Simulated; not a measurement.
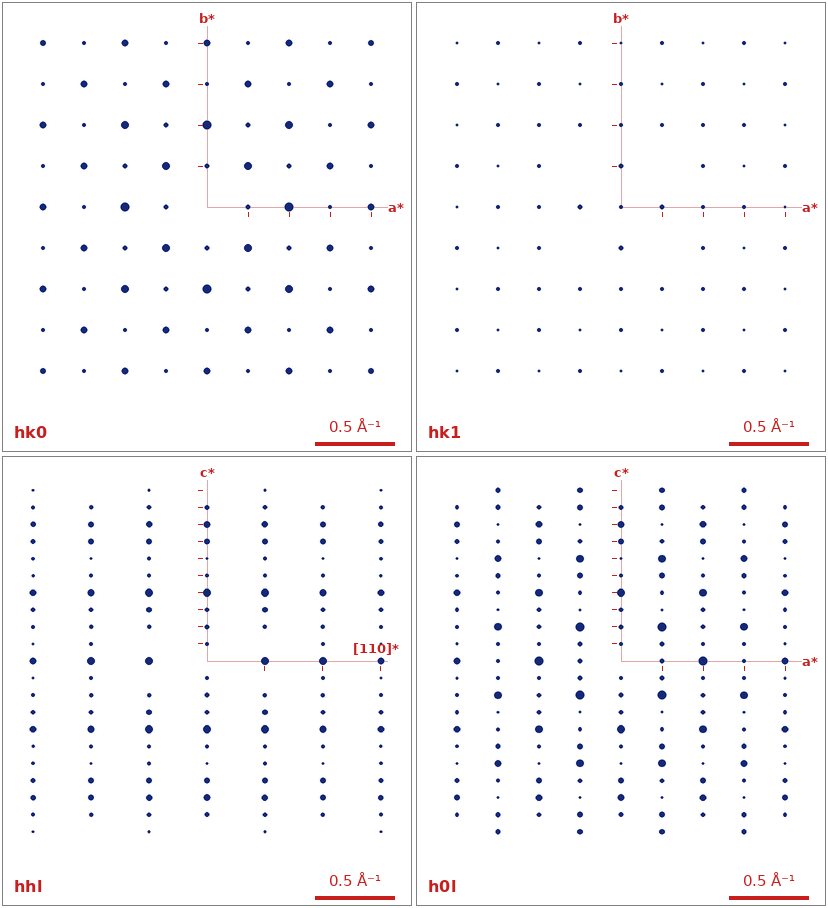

Four undistorted layers of reciprocal space, calculated for a single crystal (X-rays, kinematic |F|², B = 0.5 Å²). Tick marks count the reciprocal lattice steps of the conventional cell along each axis.

Read the reciprocal cell and give the direct cell.

Answer. a* = 0.260, b* = 0.260, c* = 0.108 Å⁻¹; the cell is tetragonal with a = 3.85 Å, c = 9.24 Å.

List the systematic absences.

Answer. Reflections are present only under these conditions. hkl: no condition; hk0: no condition; h0l: no condition; hhl: no condition; h00: no condition; 00l: no condition. The lattice is primitive (P). A few very weak reflections are below the display threshold.

Which space groups fit?

Answer. The intensities have Laue symmetry 4/mmm (the hk0 layer shows 4mm, hk1 shows 4mm). With these conditions the candidates are P422 (No. 89), P4mm (No. 99), P-42m (No. 111), P-4m2 (No. 115), P4/mmm (No. 123). Diffraction geometry alone does not choose among them; the structure has P4/mmm. The compound is LuBi2BrO4. Structure: the end point of a relaxation with the program, DFT, PAW plane waves, r2scan.

The run behind this (8 atoms in its input) took 1.9 min on 2 threads (processor not recorded). Command: `dft run input.yaml --threads 2 --pin off --max-ram 2560MiB --backend cpu --events-out ev --progress --plain --runs-dir out`. The program was a development build.
